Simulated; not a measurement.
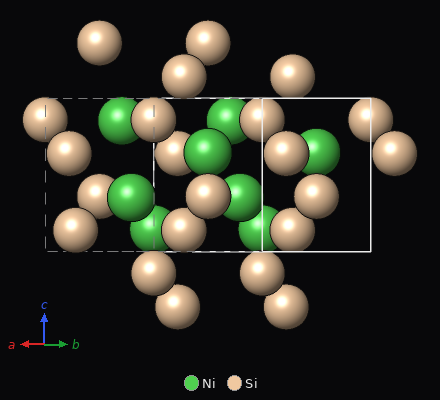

SiNi (P2_13, No. 198): the geometry given to an electronic-structure calculation, possibly off equilibrium.

```xyz
8
Lattice="4.4968 0.0000 0.0000 0.0000 4.4968 0.0000 0.0000 0.0000 4.4968" Properties=species:S:1:pos:R:3 pbc="T T T"
Ni    0.6610    0.6610    0.6610
Ni    1.5874    3.8358    2.9094
Ni    2.9094    1.5874    3.8358
Ni    3.8358    2.9094    1.5874
Si    3.8677    3.8677    3.8677
Si    2.8775    0.6291    1.6193
Si    1.6193    2.8775    0.6291
Si    0.6291    1.6193    2.8775
```

Q: What will a dark-field STEM-like image along [110] show? Simulated incoherent Z contrast: every atom adds Z^1.7 spread by a probe of 0.62 Å full width; channelling and multiple scattering are left out. The probe carries 15 % of its weight in a tail 2.5 times as wide. Shot noise was added.

A: The columns repeat on a rectangular net of 3.18 × 4.50 Å (plane group pg). The brightest columns hold 1 Ni per repeat; in falling brightness follow 1 Si (about 30 %). Brightness is counted from the darkest point of the image. The closest visible columns (Ni and Si) are 0.89 Å apart in projection. Along the beam the structure repeats every 6.36 Å (by the cell; the image doesn't show it).

```json
{"column": "Ni", "atoms along the beam per repeat": "1 Ni", "peak brightness": "100 %"}
{"column": "Si", "atoms along the beam per repeat": "1 Si", "peak brightness": "30 %"}
```

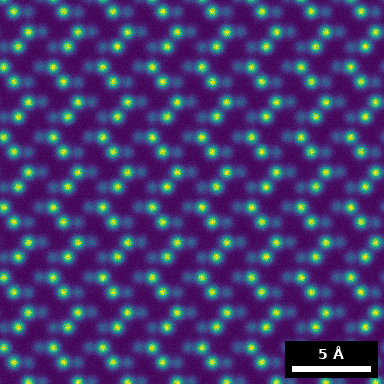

The simulated image.

Run time: the calculation behind this (8 atoms in its input) took 14 s of wall time on 2 threads (processor not recorded). The program was a development build.
